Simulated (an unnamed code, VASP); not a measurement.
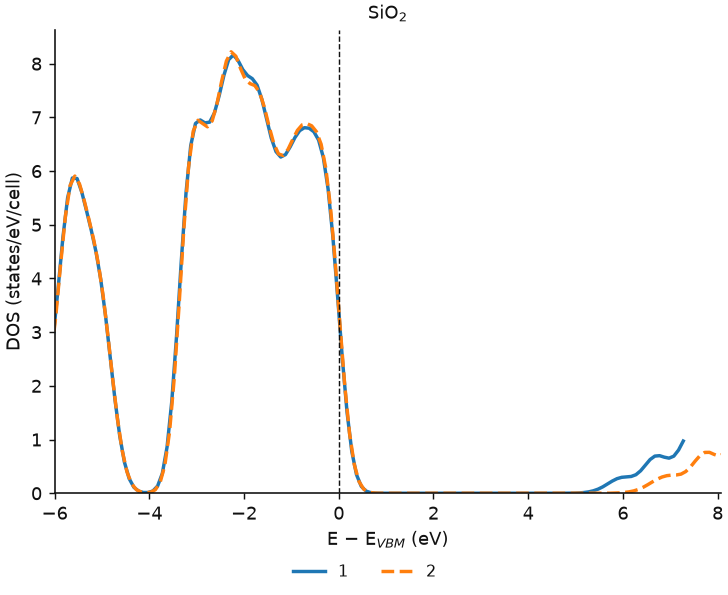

Total densities of states of SiO$_{2}$, space group P6_422 (No. 181), 9 atoms in the cell (a = 5.061 Å, c = 5.541 Å (hexagonal axes)), by two methods on the same cell. The DOS curves are built from the levels of the k mesh with Gaussians 0.55 eV wide, which also blur the band edges; ripples of that width can come from the mesh. Each is counted from its own valence-band top.

Which curve is which? The methods: r2SCAN (unnamed code), LDA (VASP).

1 is LDA (VASP); 2 is r2SCAN (unnamed code). LDA (VASP) gives a gap of 5.44 eV and r2SCAN (unnamed code) gives a gap of 6.30 eV.

Settings. LDA (VASP): VASP PAW LDA potentials, release 64 (Si, O), no spin polarisation, no spin-orbit coupling, 6×6×6 k mesh, 520 eV cutoff, Gaussian smearing of 0.02 eV (VASP 6.6.1). r2SCAN (unnamed code): unnamed-code PAW, no spin polarisation, no spin-orbit coupling, 6×6×5 k mesh, 500 eV cutoff, Fermi-Dirac smearing of 0.05 eV (unnamed code).

Gaps are the smallest over all k points computed. The two runs differ in program as well. LDA, GGA and most meta-GGA functionals understate gaps. The usual form of SiO2 is α-quartz. r2SCAN (unnamed code): the PAW data sets were made with another functional.

How long it took:

|  | unnamed code | VASP |
| --- | --- | --- |
| wall time | 33 s | not given |
| run on | 4 threads | 2 cores (one MPI rank each) |
| processor | Intel Xeon at 2.5 GHz (Skylake/Cascade Lake) | AMD EPYC 9R14 (Zen 4) |
| launch command | `dft run input.yaml --threads 4 --pin off --max-ram 11264MiB --backend cpu --events-out ev --progress --plain --runs-dir out` | `mpirun -np 2 vasp_std > vasp.out` |

Each run was timed once on a shared host, so it is rough. A run may also have computed things that aren't shown. The unnamed code was a development build.
